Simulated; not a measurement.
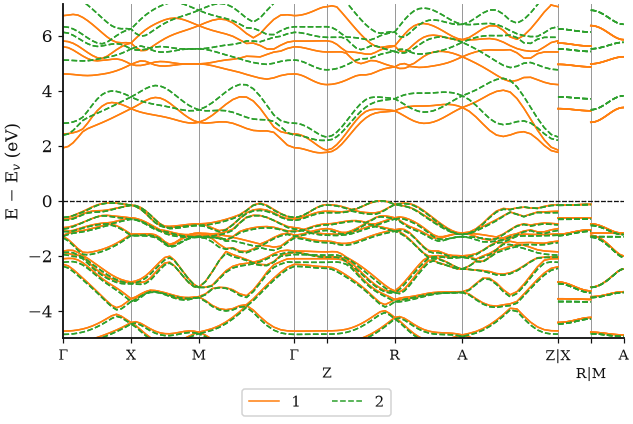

Band structures of BiOBr, space group P4/nmm (No. 129), 6 atoms in the cell (a = 3.916 Å, c = 8.077 Å (tetragonal axes)), by two methods on the same cell. Each is counted from its own valence-band top.

### Which curve is which? The methods: r2SCAN+SOC, PBEsol+SOC.

1 is PBEsol+SOC; 2 is r2SCAN+SOC. PBEsol+SOC gives a gap of 1.75 eV along the path and r2SCAN+SOC gives a gap of 2.20 eV along the path.

Settings. PBEsol+SOC: built-in PAW, spin-orbit coupling, no magnetisation, 7×7×4 k mesh, 420 eV cutoff, Fermi-Dirac smearing of 0.05 eV. r2SCAN+SOC: built-in PAW, spin-orbit coupling, no magnetisation, 5×5×3 k mesh, 500 eV cutoff, Fermi-Dirac smearing of 0.05 eV.

Bands are joined in order of energy. The PAW data sets were made with another functional. LDA, GGA and most meta-GGA functionals understate gaps.

Timing: of two timed runs behind this (inputs of 6 atoms), the shorter took 57 s of wall time and the longer 1.7 min, on 2 threads of AMD EPYC 9R45 (Zen 5) or Intel Xeon 6975P-C (Granite Rapids). The hosts were shared, and the program was a development build.
